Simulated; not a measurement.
The coordinates of a crystal:

```yaml
crystal:
  lattice:
    - [5.85245, 0.00000, 0.00000]
    - [0.00000, 5.85245, 0.00000]
    - [0.00000, 0.00000, 5.85245]
  atoms:
    - { symbol: Gd, position: [0.00000, 0.00000, 0.00000] }
    - { symbol: P, position: [0.50000, 0.00000, 0.00000] }
    - { symbol: Gd, position: [0.00000, 0.50000, 0.50000] }
    - { symbol: P, position: [0.50000, 0.50000, 0.50000] }
    - { symbol: Gd, position: [0.50000, 0.00000, 0.50000] }
    - { symbol: P, position: [0.00000, 0.00000, 0.50000] }
    - { symbol: Gd, position: [0.50000, 0.50000, 0.00000] }
    - { symbol: P, position: [0.00000, 0.50000, 0.00000] }
```

**Describe what this structure looks like.**

Chemical formula GdP. The structure has Fm-3m (No. 225) symmetry and a face-centred cubic lattice. Its structure type: rock salt (NaCl type). In the cell are 4 Gd, 4 P, which makes 4 formula units. The Gd atoms are each bonded to six P in an octahedral arrangement at 2.93 Å. P is coordinated by six Gd in an octahedral arrangement at 2.93 Å. The bonds build a three-dimensional framework.

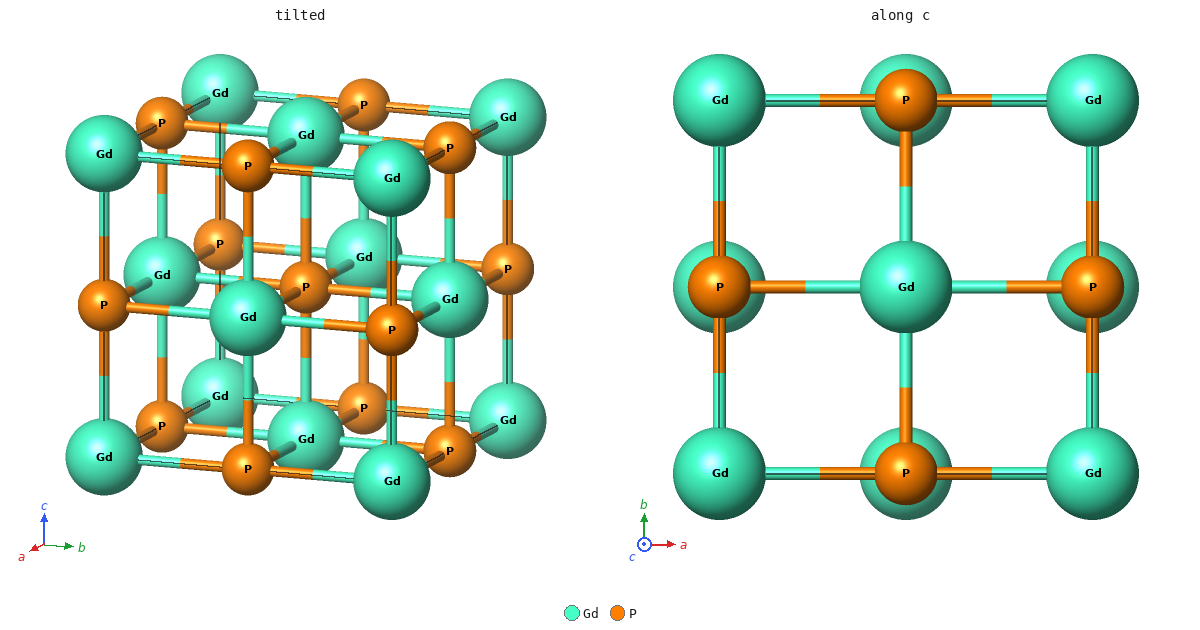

Ball-and-stick representation of a periodic structure, projected slightly off an axis and along the c axis. The wireframe shows the conventional unit cell.

Provenance: a structure listed in the Materials Project. The cell was then strained or its atoms displaced on purpose. The program was used for an electronic-structure calculation on it.

At this level of theory the cell isn't at rest (stretched, at -4 GPa), so its distances can differ from those at equilibrium, the more so the softer the solid.

The run behind this (2 atoms in its input) needed 17 s of wall time on one thread (processor not recorded). The program was a development build.
